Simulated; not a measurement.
**GaSb: geometry relaxation (part 2 of 2)**

GaSb (slab, 6 atoms in the cell); DFT PBEsol, scalar-relativistic, plane waves, PAW, no spin polarisation; cutoff 420 eV, 7×7×1 k-mesh, Gaussian smearing of 0.1 eV. The structure derives from an entry of the Crystallography Open Database. The input holds or restrains some coordinates. It belongs to a series of runs on one base structure; here: clean slab, lower half held.

Geometry of the input (Å; fractional positions):
```
4.3213  0.0000  0.0000
0.0000  4.3213  0.0000
0.0000  0.0000  24.6390
Sb 0.0000  0.5000  0.3450
Ga 0.5000  0.5000  0.4070
Sb 0.5000  0.0000  0.4690
Ga 0.0000  0.0000  0.5310
Sb 0.0000  0.5000  0.5930
Ga 0.5000  0.5000  0.6550
```

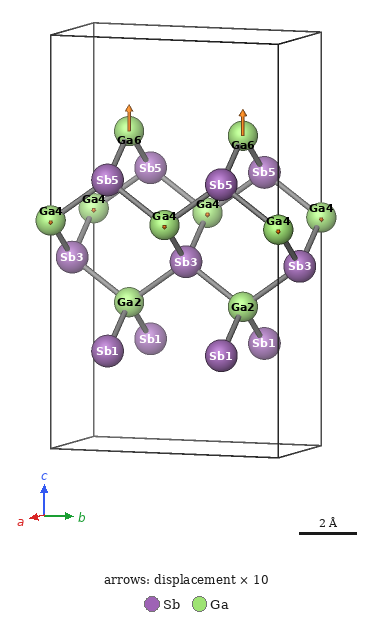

*The starting structure with the displacements as orange arrows, magnified 10 times (ball-and-stick view of the 1 × 2 repeat of the cell, with the vacuum cut short, seen slightly off an axis).*

The atom that moves furthest is Ga6 (0.097 Å). By element the largest moves are Ga 0.097 Å, Sb 0.004 Å. The cell doesn't change. Distances before and after: Sb5–Ga6 2.646 → 2.701 Å, Ga4–Sb5 2.646 → 2.659 Å, Sb3–Ga4 2.646 → 2.636 Å. Among the angles that change: Ga6–Sb5–Ga6 109.5° → 106.3°, Sb5–Ga6–Sb5 109.5° → 106.3°. The energy falls by 3.1 meV per atom in 3 geometry steps. The largest force component left free by the constraints goes from 0.35 to 0.0091 eV/Å. (Atoms are counted from 1 in the order of the input.)

```
WARN: The output density's exchange-correlation potential varies sharply where the density is thin. Do not read a vacuum level from v_tot or v_xc, or from such a field of the output density. On a cell that repeats whose density bears no net charge and no dipole along the vacuum's axis use v_es (v_loc + v_h of the components); under efield.dipole_correction with no amplitude use v_es + v_field, which holds any external_charges[].barrier, or the levels of the report's work_function block, which leave it out; under a non-zero efield.amplitude the vacuum is tilted and has no level; on a cell that repeats and bears such a dipole with no correction it is tilted too, and efield.dipole_correction with no amplitude gives each side of its ramp a level where efield: is served; in a cell that repeats whose density bears a net charge (total_charge, or a fill off its count) it is curved and has none; of a slab under crystal.periodic whose density bears no net charge use v_es, which has a level on each side, short of where the two are joined; of another it falls or rises all the way out and has none; of a slab beside external_charges read slab_vacuum_level instead, which it has where they leave it neutral. The grid or the basis barely resolves most such structure, and the values can differ between equally converged runs; as a rule a tighter scf.convergence.dr2_threshold does not remove it. Where the density itself ripples (under the LDA too) a higher basis.ecutwfc lessens it. The files hold the spikes' plane waves up to the density's cutoff. Files: v_tot_of_output_density and the like, and their columns of v_z.tsv (output.write_potential); v_xc_of_output_density and the like, and their columns of v_comp_z.tsv (output.write_potential_components). Measured: with its Gaussian average of σ = 0.25 Å subtracted twice, the exchange-correlation potential is over 0.1 eV at 8 of the grid points where the equally averaged density (valence and model cores) is under 1e-3 e/Å³, and 0.111 eV at the most among them, at an averaged density of 6.5e-4 e/Å³. The input density's (outcome.potential() and, of a run that writes arrays, v_tot and v_xc) is over 0.1 eV, so measured, at 9 points of its own thin density, 0.112 eV at the most. See output.write_potential in the manual, Limitations
SCF converged after 6 iterations
Free energy (F): -30451.775602 eV
Harris-Foulkes:  -30451.775602 eV  (|F-HF|=1.64e-8)
Internal energy: -30451.749969 eV  (E = F + TS)
E sigma→0 (E₀):  -30451.762786 eV
Entropy (-TS):   -0.025633 eV (-4.272 meV/atom)
Fermi energy:    -0.269575 eV
Dipole field:    D = 0.036689 V/Å  (p = 0.093289 e·Å, saw-weighted, corrected)
Work function:   Φ+ = 4.3425 eV   Φ− = 5.2465 eV
Levels:          The Fermi level and band energies are counted from a zero that moves with the ramp; work functions are not
--- Per-component energies (eV) ---
  E_band       = -1417.075815
  E_kinetic    = 965.559041
  E_local      = -67105.476718  (includes V_loc(G=0)·N_el)
  E_nonlocal   = 2364.899460
  E_hartree    = 32761.293688
  E_xc         = -614.879742
  E_vxc        = -459.485636  (∫ρ·V_xc dr)
  E_paw        = -19340.990753  (= ΣΔE_a)
  E_vpaw       = -2705.329261  (= ΣTr[D̂ρ^β])
  E_aug_tail   = -0.000350  (compensation charges beyond the density's cutoff)
  E_efield     = 0.001711  (sawtooth field / dipole correction)
  E_vefield    = 0.131182  (∫n·V_field dr)
  E_ewald      = 20514.259188
  E_core_change = 3.584505  (= ΣΔE_core)
  E_smearing   = -0.025633  (= −TS)
  E_closure    = 0.000000  (closes the sum)
  Σ components = -30451.775602   (vs F -30451.775602, Δ=0.00e0)
--- Forces (eV/Å), atoms counted from 1 ---
  atom   1  Sb     0.00000000     0.00000000     0.17923936
  atom   2  Ga     0.00000000     0.00000000    -0.33071451
  atom   3  Sb     0.00000000     0.00000000     0.15502263
  atom   4  Ga     0.00000000     0.00000000     0.00096398
  atom   5  Sb     0.00000000     0.00000000    -0.00908770
  atom   6  Ga     0.00000000     0.00000000     0.00457867
  max |Σ_I F_I| component: 2.43e-6 eV/Å
--- Band table (eV; the first three rows and the last of 16) ---
  k-point 0: bands = ["-28.8066", "-28.8010", "-28.7866", "-28.7800", "-28.7738", "-28.7702", "-28.7637", "-28.7448", "-28.7033", "-28.6864", "-28.4758", "-28.4466", "-28.4189", "-28.3565", "-28.3405", "-15.1095", "-15.0845", "-15.0828", "-15.0700", "-15.0480", "-15.0354", "-15.0241", "-15.0209", "-14.9672", "-14.9479", "-14.6854", "-14.6792", "-14.6340", "-14.6181", "-14.5934", "-11.1842", "-10.2275", "-8.9961", "-6.1373", "-4.1750", "-2.2166", "-2.1950", "-1.9282", "-1.2332", "-1.1362", "-0.2828", "0.2021", "0.8771", "1.0956", "1.2792", "1.8632", "1.9739", "2.5140", "2.6980", "3.5248", "4.0072"]
  k-point 1: bands = ["-28.8066", "-28.8008", "-28.7868", "-28.7804", "-28.7729", "-28.7697", "-28.7639", "-28.7448", "-28.7028", "-28.6866", "-28.4751", "-28.4467", "-28.4191", "-28.3565", "-28.3405", "-15.1103", "-15.0861", "-15.0793", "-15.0697", "-15.0478", "-15.0360", "-15.0251", "-15.0214", "-14.9671", "-14.9478", "-14.6921", "-14.6727", "-14.6338", "-14.6180", "-14.5943", "-11.0531", "-10.1290", "-8.9935", "-6.0730", "-4.4244", "-2.8180", "-2.5626", "-2.1025", "-1.1638", "-0.9426", "-0.3093", "-0.2601", "0.6260", "1.3427", "1.4315", "1.9511", "2.4113", "2.5976", "3.3126", "3.6182", "4.1148"]
  k-point 2: bands = ["-28.8066", "-28.8005", "-28.7873", "-28.7813", "-28.7711", "-28.7685", "-28.7644", "-28.7448", "-28.7017", "-28.6870", "-28.4737", "-28.4471", "-28.4194", "-28.3564", "-28.3404", "-15.1138", "-15.0848", "-15.0747", "-15.0691", "-15.0475", "-15.0373", "-15.0272", "-15.0224", "-14.9667", "-14.9476", "-14.7010", "-14.6642", "-14.6333", "-14.6176", "-14.5962", "-10.6820", "-9.8878", "-9.0537", "-5.9720", "-5.0417", "-4.0529", "-2.7639", "-1.7858", "-1.1136", "-1.0021", "-0.7667", "-0.4271", "0.0122", "0.8637", "1.7453", "1.9113", "2.3214", "3.8597", "3.9842", "4.4621", "4.7251"]
  k-point 15: bands = ["-28.8083", "-28.7957", "-28.7877", "-28.7815", "-28.7691", "-28.7677", "-28.7652", "-28.7461", "-28.6965", "-28.6884", "-28.4705", "-28.4483", "-28.4196", "-28.3578", "-28.3375", "-15.1132", "-15.0964", "-15.0685", "-15.0605", "-15.0399", "-15.0373", "-15.0334", "-15.0262", "-14.9835", "-14.9349", "-14.7020", "-14.6571", "-14.6498", "-14.6032", "-14.5982", "-9.2498", "-9.0925", "-8.2878", "-6.6687", "-6.2366", "-5.8291", "-3.1844", "-3.0658", "-2.5944", "-2.4533", "-1.1514", "-0.9984", "-0.7018", "0.1975", "1.9820", "2.1423", "2.7638", "2.8483", "4.1904", "4.5843", "4.9962"]
--- Relaxed structure (4 steps of the walk, 4 accepted, 0 SCFs on fresh bases) ---
  F+E_penalty+E_count = -30451.77560219 eV   max|allowed force component| = 9.088e-3 eV/Å
  atoms:
    - { symbol: Sb, position: [0.0, 0.5, 0.3449810399] }
    - { symbol: Ga, position: [0.5, 0.5, 0.40698862390000007] }
    - { symbol: Sb, position: [0.5, 0.0, 0.468996208] }
    - { symbol: Ga, position: [0.0, 0.0, 0.530300172811541] }
    - { symbol: Sb, position: [0.0, 0.5, 0.5931844148091819] }
    - { symbol: Ga, position: [0.5, 0.5, 0.6589610028986068] }
```

**Trajectory as extended XYZ (Å, eV, eV/Å), 4 frames, from step=1 to step=4**
```
6
Lattice="4.3213 0.0000 0.0000 0.0000 4.3213 0.0000 0.0000 0.0000 24.6390" Properties=species:S:1:pos:R:3:forces:R:3 step=1 energy=-30451.75692
Sb    0.0000    2.1606    8.5000    0.0000   0.0000   0.1925
Ga    2.1606    2.1606   10.0278    0.0000   0.0000  -0.3491
Sb    2.1606    0.0000   11.5556    0.0000   0.0000   0.2581
Ga    0.0000    0.0000   13.0834    0.0000   0.0000  -0.2629
Sb    0.0000    2.1606   14.6112    0.0000   0.0000  -0.1903
Ga    2.1606    2.1606   16.1390    0.0000   0.0000   0.3518
6
Lattice="4.3213 0.0000 0.0000 0.0000 4.3213 0.0000 0.0000 0.0000 24.6390" Properties=species:S:1:pos:R:3:forces:R:3 step=2 energy=-30451.76813
Sb    0.0000    2.1606    8.5000    0.0000   0.0000   0.1836
Ga    2.1606    2.1606   10.0278    0.0000   0.0000  -0.3511
Sb    2.1606    0.0000   11.5556    0.0000   0.0000   0.0468
Ga    0.0000    0.0000   13.0351    0.0000   0.0000   0.3121
Sb    0.0000    2.1606   14.6264    0.0000   0.0000  -0.0696
Ga    2.1606    2.1606   16.2732    0.0000   0.0000  -0.1217
6
Lattice="4.3213 0.0000 0.0000 0.0000 4.3213 0.0000 0.0000 0.0000 24.6390" Properties=species:S:1:pos:R:3:forces:R:3 step=3 energy=-30451.77551
Sb    0.0000    2.1606    8.5000    0.0000   0.0000   0.1816
Ga    2.1606    2.1606   10.0278    0.0000   0.0000  -0.3371
Sb    2.1606    0.0000   11.5556    0.0000   0.0000   0.1286
Ga    0.0000    0.0000   13.0592    0.0000   0.0000   0.0311
Sb    0.0000    2.1606   14.6097    0.0000   0.0000  -0.0059
Ga    2.1606    2.1606   16.2300    0.0000   0.0000   0.0018
6
Lattice="4.3213 0.0000 0.0000 0.0000 4.3213 0.0000 0.0000 0.0000 24.6390" Properties=species:S:1:pos:R:3:forces:R:3 step=4 energy=-30451.77560
Sb    0.0000    2.1606    8.5000    0.0000   0.0000   0.1792
Ga    2.1606    2.1606   10.0278    0.0000   0.0000  -0.3307
Sb    2.1606    0.0000   11.5556    0.0000   0.0000   0.1550
Ga    0.0000    0.0000   13.0661    0.0000   0.0000   0.0010
Sb    0.0000    2.1606   14.6155    0.0000   0.0000  -0.0091
Ga    2.1606    2.1606   16.2362    0.0000   0.0000   0.0046
```

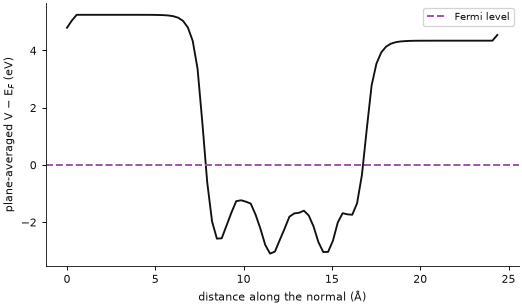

*Plane average of the electrostatic potential energy of an electron across the cell, from the Fermi level.*

The vacuum level lies 4.34 eV above the Fermi level on the upper side and 5.25 eV on the lower.

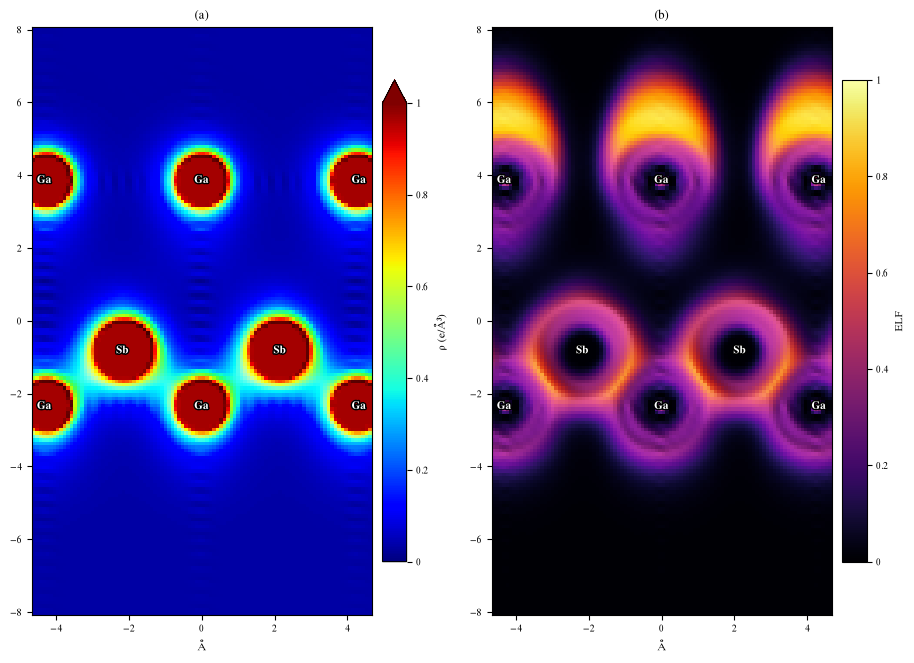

*(a) valence charge density (pseudo); (b) electron localisation function on the (100) plane of the calculation cell, a cut from vacuum to vacuum.*

Atoms in the plane: Ga and Sb. Ga–Sb (2.65 Å): ρ at the midpoint is about 0.41 e/Å³; the ELF peaks at about 0.70 between the atoms. The density dies away to nearly zero in the vacuum. The strong features right at Ga lie inside the PAW spheres (semicore, d or f shells) and say nothing about bonding. The plotted fields are those of the smooth pseudo-waves, so they aren't physical inside the PAW spheres.

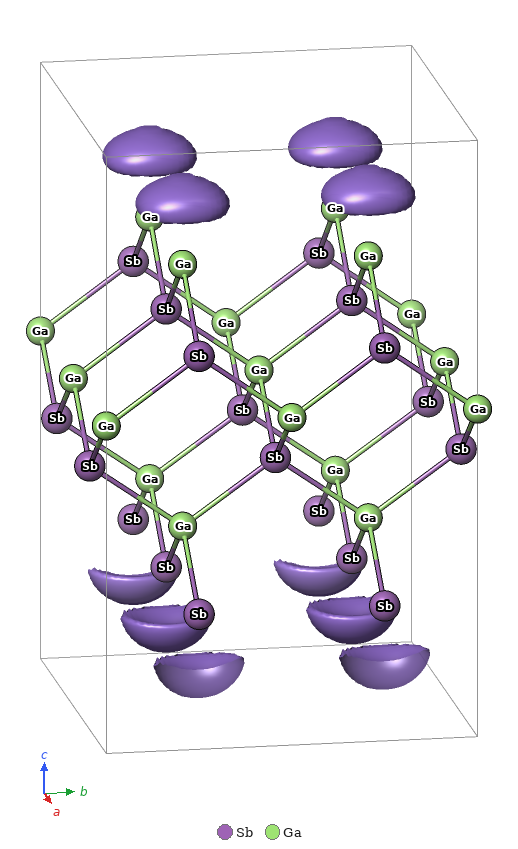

*Isosurface of the electron localisation function at 0.75 (purple), seen slightly off an axis. Core shells and regions of very low density are left out. Sticks mark near contacts.*

Values along some short contacts: Ga–Sb (2.64 Å): the ELF peaks at about 0.70 between the atoms. Ga–Sb (2.70 Å): the ELF peaks at about 0.65 between the atoms.

**Results in brief**

- outcome: converged under the restraints of the input
- electrons treated: 84
- free energy: −30451.7756 eV
- work function, top face: 4.34 eV
- work function, bottom face: 5.25 eV
- Fermi energy: −0.270 eV
- gap on the k-point mesh: none (metallic)
- final volume: 460.10 Å³
- work function (upper face): 4.34 eV
- largest force (length of the vector) at the end, held atoms and coordinates included: 0.331 eV/Å
- hardware: 2 threads of Arm Neoverse V2, 24 GiB of memory available, shared host
- wall time: 72 s (CPU time 2.4 min)
- peak memory: 0.78 GiB

**Notes**

Warnings of the run: the exchange-correlation potential is rough where the density is thin.
